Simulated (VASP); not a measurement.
System: rocksalt SnAs, space group Fm-3m (No. 225), 2 atoms in the primitive cell.

Space group Fm-3m (No. 225). a = 5.676 Å, b = 5.676 Å, c = 5.676 Å, α = 90.00°, β = 90.00°, γ = 90.00°
```json
{"atom": "Sn", "site": "4a", "symmetry": "m-3m", "x": "0.0000", "y": "0.0000", "z": "0.0000"}
{"atom": "As", "site": "4b", "symmetry": "m-3m", "x": "0.5000", "y": "0.0000", "z": "0.0000"}
```

Method: LDA, VASP PAW LDA potentials, release 64 (Sn_d, As), no spin polarisation, no spin-orbit coupling, 10×10×10 k mesh, 520 eV cutoff, Gaussian smearing of 0.02 eV (VASP).

What will the band structure look like? The path is Γ–X–W–K–Γ–L–U–W–L–K|U–X.

A metal: 1 band crosses the Fermi level along this path. Bands cross the Fermi level on Γ–X, X–W, W–K, K–Γ, Γ–L, L–U, U–W and L–K, and not on W–L and U–X. At L the nearest levels lie 0.73 eV below and 0.73 eV above the Fermi level.

Spin-orbit coupling is left out, which matters for Sn and As. The cell was derived from a database entry in an earlier step, so it needn't be the measured one.

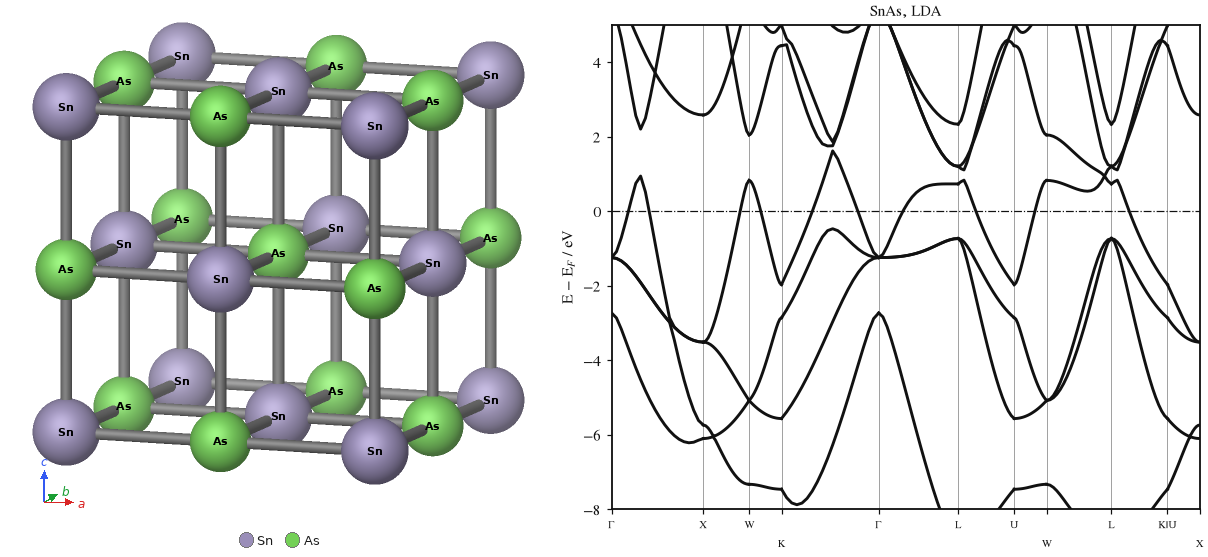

Band structure, beside the structure. Energies are counted from the Fermi level.

Timing: the LDA band structure behind this (2 atoms in its input) took 2.3 min (wall time) on one MPI rank of Intel Xeon Platinum 8375C (Ice Lake). The command was `mpirun -np 1 vasp_std > vasp.out`. The host was shared with other jobs, which can slow a run.
